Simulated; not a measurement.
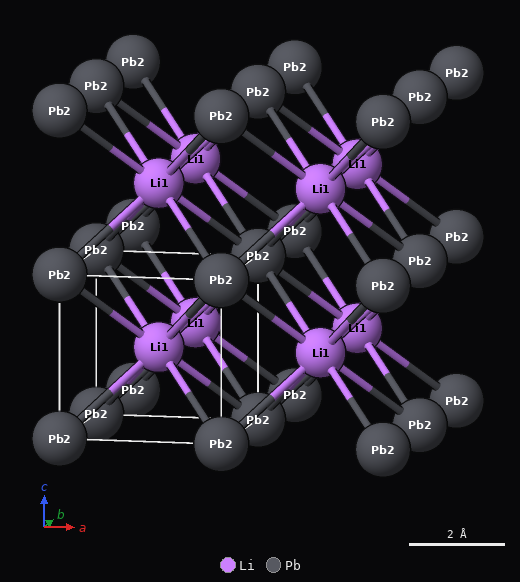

The starting point is a crystal of LiPb (set up in Pm-3m). A ball-and-stick model of the cell of the calculation, repeated 2 × 2 × 2 with one cell outlined, seen slightly off an axis.

Theory: DFT PBEsol, scalar-relativistic, plane waves, PAW. Settings: plane-wave cutoff 420 eV; k-point mesh 12 × 12 × 12; occupations gaussian; smearing width 0.1 eV; no spin polarisation.

Change: All lengths are scaled by +1.0 % (volume +3.0 %), the atoms keeping their fractional coordinates. No relaxation follows.

Q: Predict the response.

A: Energy change: +2.2 meV per atom. Pressure: 0.0 GPa before, −1.0 GPa after. All forces vanish by symmetry. Both are metals. Near-neighbour distances before and after: Li–Pb 3.044 → 3.074 Å. The space group stays Pm-3m (No. 221).

Wall times with 2 atoms in the input: PBEsol cell relaxation, 1.6 s on 4 threads of AMD EPYC 9R45 (Zen 5); PBEsol single point, 2.9 s on one thread of Arm Neoverse V1. This isn't a like-for-like benchmark. The hosts were shared with other jobs. The program was a development build.
